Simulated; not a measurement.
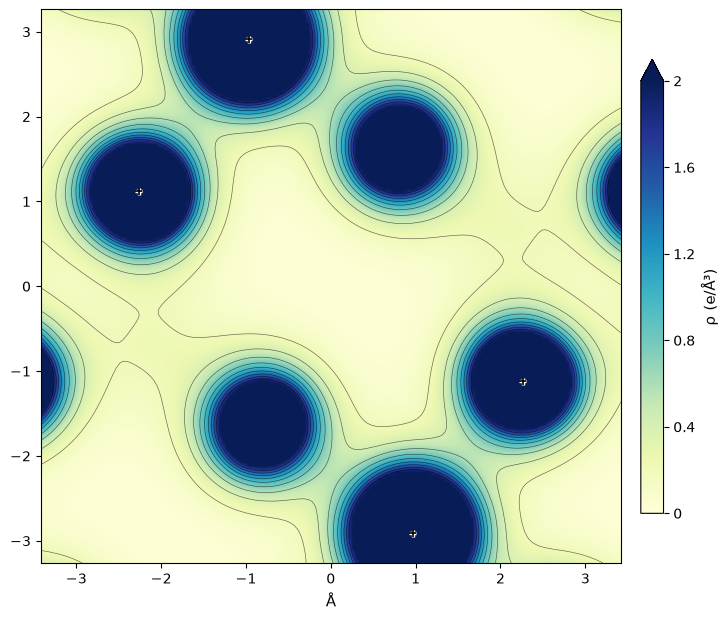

The valence pseudo-density on a plane through atoms (crosses mark nuclei in the plane).

Theory: DFT PBE, scalar-relativistic, plane waves, PAW.

Candidates:
A. BiF3 (slab), a = 4.09 Å, b = 4.09 Å, c = 24.19 Å, α = 90.00°, β = 90.00°, γ = 120.00°. Built by placing these elements on a known structure type.
B. ReB2 (slab), a = 2.91 Å, b = 2.91 Å, c = 28.48 Å, α = 90.00°, β = 90.00°, γ = 120.00°. Computed without spin polarisation.
C. PbO2, a = 5.08 Å, b = 5.08 Å, c = 3.44 Å, α = 90.00°, β = 90.00°, γ = 90.00°. Space group P4₂/mnm; a generated structure, not necessarily the stable one; built by placing these elements on a known structure type.

Question: Which system is this?

Answer: Candidate C: PbO2 on the (111) plane of the conventional cell, which holds Pb and O. Pb–O (2.21 Å): the density is about 0.57 e/Å³ at the midpoint.

Wall time of the runs: PBE cell relaxation (6 atoms), 45 s; PBE single point (2 runs, 12 atoms), 64 s to 1.9 min each. They ran on 2 threads of various Arm Neoverse processors. This isn't a like-for-like benchmark. The hosts were shared with other jobs. The program was a development build.
